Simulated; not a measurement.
**A Fermi-surface study of Cu₃Sn (space group Pmmn, No. 59)**

```
Cu Sn
1.0
     4.32000    0.00000    0.00000
     0.00000    5.49000    0.00000
     0.00000    0.00000    4.74000
Cu Sn
6 2
Direct
  0.50000 0.00000 0.33300
  0.00000 0.50000 0.66700
  0.00000 0.25000 0.16700
  0.00000 0.75000 0.16700
  0.50000 0.75000 0.83300
  0.50000 0.25000 0.83300
  0.00000 0.00000 0.66700
  0.50000 0.50000 0.33300
```

Level of theory: DFT PBE, scalar-relativistic, plane waves, PAW; levels and slopes on a dense k mesh at the converged density. No spin polarisation. Mesh 20×16×18, interpolated with the band slopes. The geometry was not relaxed (residual pressure 5 GPa, largest force 0.5 eV/Å).

### 1. The sheets

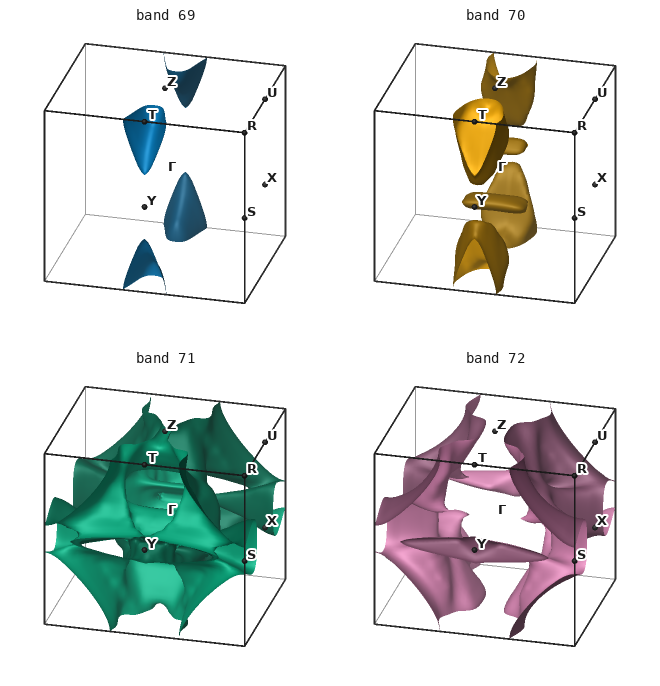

The figure shows the computed Fermi surface of this crystal. Each panel holds one band. The brighter face of a sheet looks towards empty states.

**What does each sheet look like, and where are the electron and hole pockets?**

Four bands cross the Fermi level; this is a three-dimensional metal.

Band 69: one hole pocket centred at T (1.9 % of the zone).
Band 70: one hole pocket centred at T (6.0 % of the zone) and two hole pockets on the Γ–Z line (each 0.26 % of the zone).
Band 71: a sheet that is open in all directions, neither an electron nor a hole pocket (the band is filled at X, U, Y and R and empty at Γ, Z, S and T).
Band 72: one electron pocket centred at Y (0.72 % of the zone) and an open sheet between a empty part that runs through the repeated zones in all directions and a filled one that does so in two.
A pocket cut by a face of the zone is counted once with the part on the opposite face.

**How large are the density of states and the plasma frequency?**

The density of states at the Fermi level is 2.1 states/eV per primitive cell. The intraband plasma frequencies along the cartesian axes x, y and z of the cell as given are 7.1, 6.1 and 5.7 eV.

### 2. Weight on the atoms

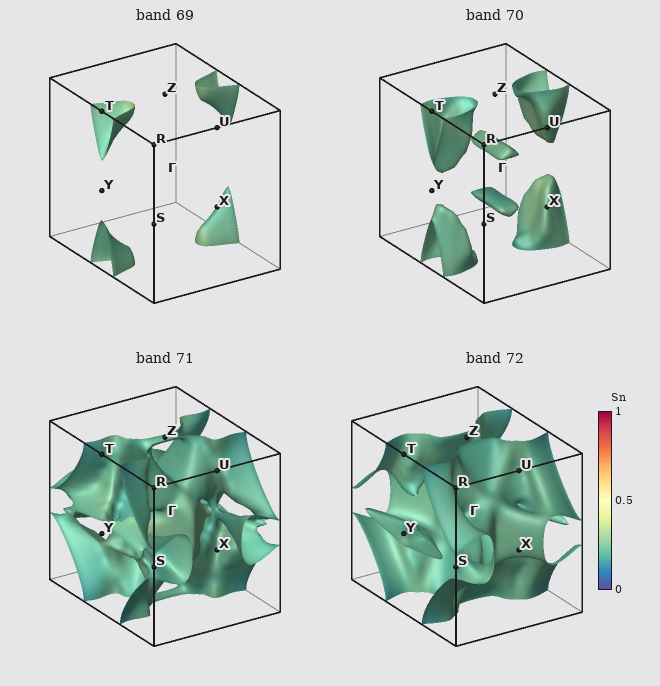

Fermi surface of this crystal, coloured by the weight of the states on Sn (Voronoi cells).

**On which elements do the states at the Fermi level lie?**

Band 69: Cu (76 %) and Sn (24 %). Band 70: Cu (76 %) and Sn (24 %). Band 71: Cu (78 %) and Sn (22 %). Band 72: Cu (78 %) and Sn (22 %).

### 3. Cuts and bands

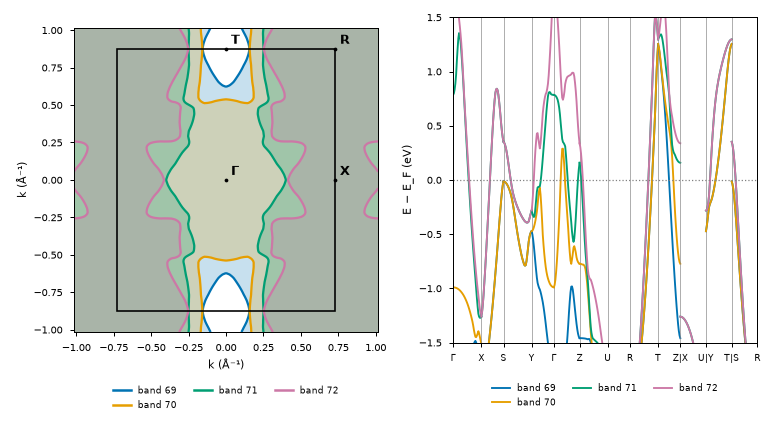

This crystal: cut through the Fermi surface in the plane through Γ, X and T, filled states shaded, and the bands that cross the Fermi level.

**Give each band's level at the labelled points, in eV from the Fermi level.**

```csv
band,Γ,X,Z,U,Y,S
band 69,below,below,−1.46,below,−0.47,−0.01
band 70,−0.99,below,−0.77,below,−0.47,−0.01
band 71,+0.78,−1.26,+0.16,below,−0.28,+0.35
band 72,above,−1.26,+0.34,below,−0.28,+0.35
```

Negative values are filled states; "above" and "below" lie outside the plotted window.

Spin-orbit coupling is left out; with Sn it can split, shift or remove sheets. Necks and pockets thinner than about two mesh steps aren't resolved, so separate pockets may in truth be joined.

Time for the whole run: 2.3 min on 2 threads of Intel(R) Xeon(R) 6975P-C (Granite Rapids), with other jobs on the host, peak memory 3.4 GiB.
